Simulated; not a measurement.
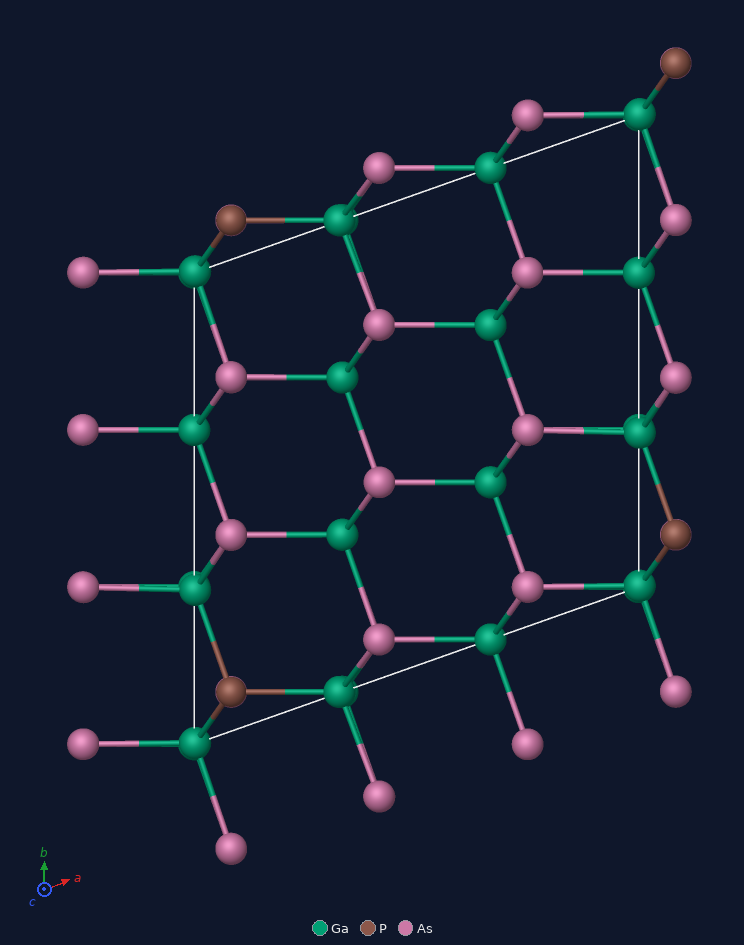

This ball-and-stick model is shown along the c axis. The wireframe shows the simulation cell. Some atoms of the next cells are drawn as well.

Edges and angles: a = 11.993 Å, b = 11.993 Å, c = 11.993 Å, α = 60.00°, β = 60.00°, γ = 60.00°.

The composition is Ga27As26P.

Q: Identify the Bravais lattice.

A: Face-centred cubic.

Q: Describe the coordination of As.

A: Each As has four Ga in a tetrahedral arrangement at about 2.4 Å.

Q: What are the neighbours of P?

A: Four Ga in a tetrahedral arrangement at about 2.4 Å.

Q: What extended units do the bonds make?

A: The bonds build a three-dimensional framework.

Provenance: a structure as deposited in the Crystallography Open Database, repeated into a supercell with a point defect put in. The atoms were relaxed in a fixed cell with DFT, PBE, plane-wave PAW, scalar-relativistic, frozen cores.

Cost: the run behind this (54 atoms in its input) took 81 s (wall time) on 4 threads of AMD EPYC 9R45 (Zen 5), with a peak memory of 5.4 GiB. The host was shared with other jobs. The program was a development build.
